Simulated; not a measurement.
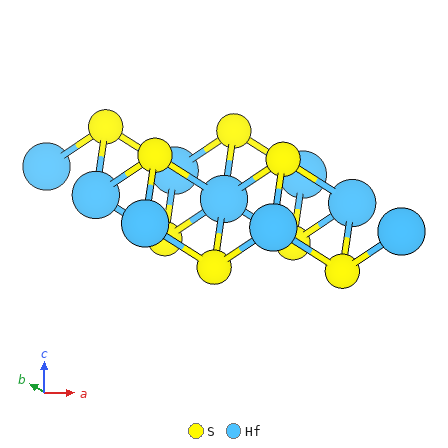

System: HfS₂ (a slab or sheet, periodic in two directions). The picture shows the slab (repeated in the plane, vacuum cut away).

The given structure:
```xyz
3
Lattice="3.6179 0.0000 0.0000 -1.8089 3.1332 0.0000 0.0000 0.0000 31.8256" Properties=species:S:1:pos:R:3 pbc="T T T"
S     1.8090    1.0444   14.4571
Hf    0.0000    0.0000   15.9128
S     0.0000    2.0888   17.3685
```

How it was computed, with an electronic-structure code: two copies of the given sheet stacked at its own cell, the upper one shifted in fractions of a and b and turned or not by 180 degrees, heights relaxed, the binding energy counts from two free sheets, negative where bound, plane waves with PAW datasets, Γ-centred k mesh. Level: PBE with D3(BJ), no spin polarisation.

- wave cutoff: 420 eV
- k mesh: 12×12×1
- occupations: Gaussian
- smearing width: 0.02 eV
- boundary: isolated

Key: 1 = shift (0, 0); 2 = shift (0.333, 0.667); 3 = shift (0.667, 0.333); 4 = shift (0.5, 0); 5 = turned, shift (0, 0); 6 = turned, shift (0.333, 0.667); 7 = turned, shift (0.667, 0.333); 8 = turned, shift (0.5, 0).

What does the calculation give for the binding energy of the bilayer in each stacking?

The lowest is no. 1, at −23.32 meV/Å²; the next, no. 6, is 1.32 meV/Å² higher.

| stacking | binding energy of the bilayer (meV/Å²) | distance between centres (Å) | gap on sampled points (eV) |
| --- | --- | --- | --- |
| no. 1 | −23.32 | 5.790 | 1.152 |
| no. 2 | −20.95 | 5.925 | 1.056 |
| no. 3 | −16.28 | 6.318 | 1.116 |
| no. 4 | −18.30 | 6.138 | 1.076 |
| no. 5 | −16.31 | 6.319 | 1.084 |
| no. 6 | −22.00 | 5.872 | 1.148 |
| no. 7 | −22.00 | 5.872 | 1.148 |
| no. 8 | −20.86 | 5.950 | 1.125 |

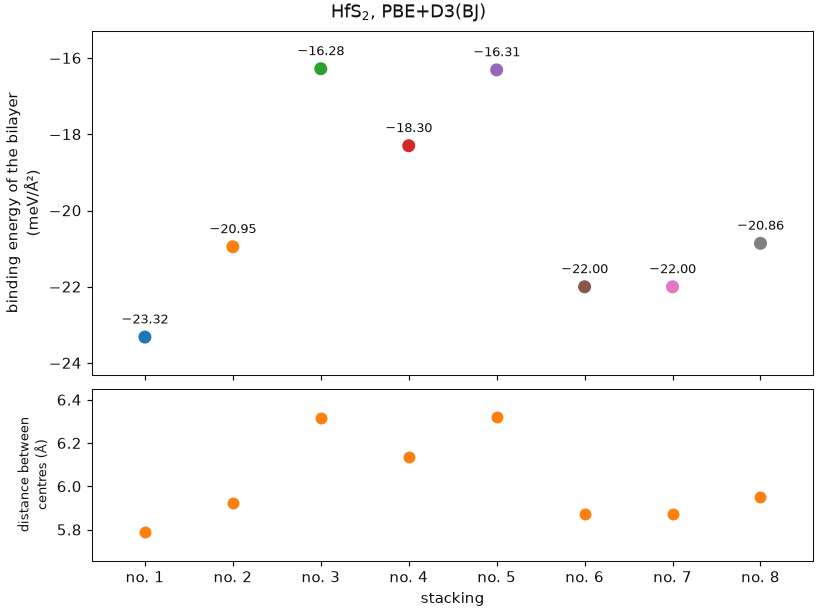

Limits of the calculation: symmetry narrowed by constraints; xc potential rough in thin density.

Wall-clock times: PBE+D3(BJ) cell relaxation (3 atoms), 2.6 min on one thread of Intel Xeon at 2.5 GHz (Skylake/Cascade Lake); PBE+D3(BJ) relaxation (8 runs, 6 atoms), 2.4 to 5.7 min each on 2 threads of Arm Neoverse V2. Launch command of the longest: `dft run input.yaml --threads 2 --pin off --max-ram 5120MiB --backend cpu --events-out ev --progress --plain --runs-dir out`. The times give a sense of scale, and aren't a controlled comparison. The hosts were shared, so the times are rough. The program was a development build.
